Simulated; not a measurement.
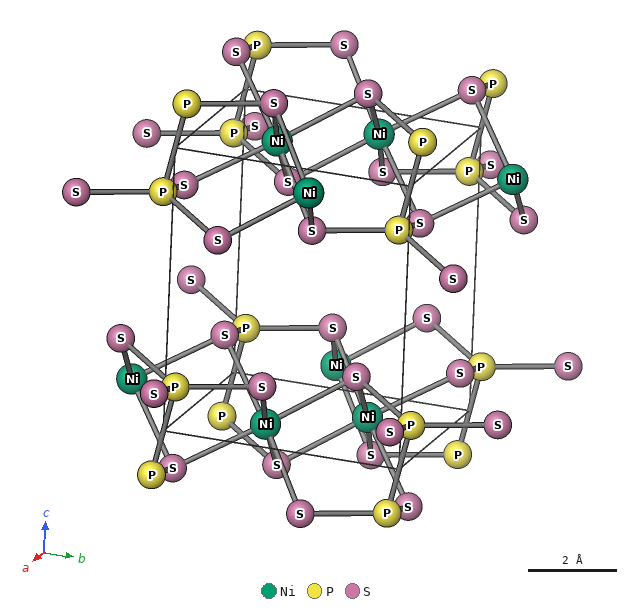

An orthographic ball-and-stick view of the structure, slightly off an axis. Lines trace the edges of the simulation cell. Atoms outside the box are added where they are bonded to one inside.

The run was set up as follows:
```yaml
crystal:
  lattice:
    - [2.8565501139, -4.9558936094, -0.0023809339]
    - [2.8565501139, 4.9558936094, -0.0023809339]
    - [-1.8965140195, 0.0, 6.250563568]
  atoms:
    - { symbol: Ni, position: [0.333390907, 0.666609093, 0.0] }
    - { symbol: Ni, position: [0.666609093, 0.333390907, 0.0] }
    - { symbol: P, position: [0.0595817868, 0.0595817868, 0.1754864475] }
    - { symbol: P, position: [0.9404182132, 0.9404182132, 0.8245135525] }
    - { symbol: S, position: [0.0781056088, 0.4306769926, 0.2313454958] }
    - { symbol: S, position: [0.5693230074, 0.9218943912, 0.7686545042] }
    - { symbol: S, position: [0.2745070638, 0.2745070638, 0.7673779725] }
    - { symbol: S, position: [0.7254929362, 0.7254929362, 0.2326220275] }
    - { symbol: S, position: [0.4306769926, 0.0781056088, 0.2313454958] }
    - { symbol: S, position: [0.9218943912, 0.5693230074, 0.7686545042] }
basis:
  ecutwfc: 420
kpoints:
  mp_grid: { grid: [8, 8, 6] }
  band_path:
    path:
      - [[0.0, 0.0, 0.0], [-0.5, 0.5, 0.0], [-0.5, 0.5, 0.5], [0.0, 0.0, 0.5], [0.0, 0.0, 0.0]]
      - [[-0.5, 0.0, 0.5], [0.0, 0.0, 0.0], [-0.5, 0.0, 0.0]]
    npoints: 14
hamiltonian:
  xc: pbesol
scf:
  occupations: { method: gaussian, width: 0.1 }
  n_extra_bands: 25
output:
  forces: true
  stress: true
  eigenvalues: true
  populations: true
  dos: { projected: true, de: 0.02, nscf_kmesh: { grid: [12, 12, 9] } }
  bader: true
  write_density: true
  write_potential: true
  elf: true
  volumetric_format: npy
```
Run as:
```sh
dft run input.yaml --threads 2 --pin off --max-ram 5120MiB --backend cpu --events-out ev --progress --plain --runs-dir out
```

All computed values are from the program, DFT PBEsol, scalar-relativistic, plane waves, PAW. Settings: 420 eV cutoff, an 8×8×6 k-point grid, Gaussian smearing of 0.1 eV, no spin polarisation (a spin-restricted run, not always the ground state).

Q: How charged are the atoms, by the Bader scheme?

A: Ni +0.56 e; P +0.94 e; S -0.50 e.

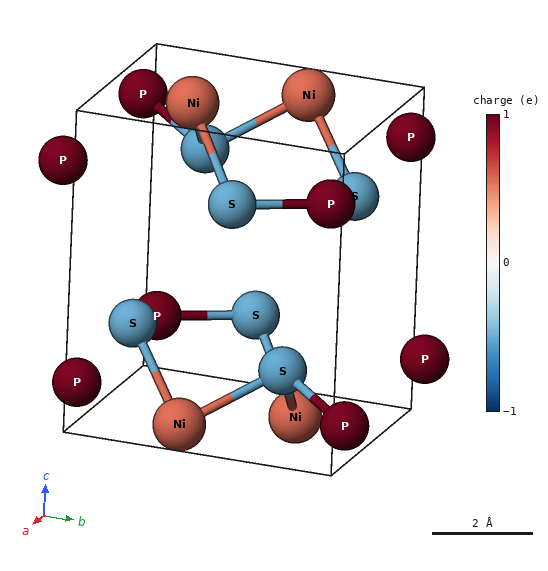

The atoms coloured by those charges.

It goes back to a structure listed in the Materials Project. Earlier steps of the study, as a rule a relaxation of our own, may have changed the cell and positions, so they can lie some per cent off the listed ones. The program was used for an electronic-structure calculation on it.

Run time: the PBEsol single point behind this (10 atoms in its input) took 2.7 min (wall time) on 2 threads of Intel Xeon Platinum 8488C (Sapphire Rapids), with a peak memory of 2.3 GiB. The host was shared with other jobs. The program was a development build.
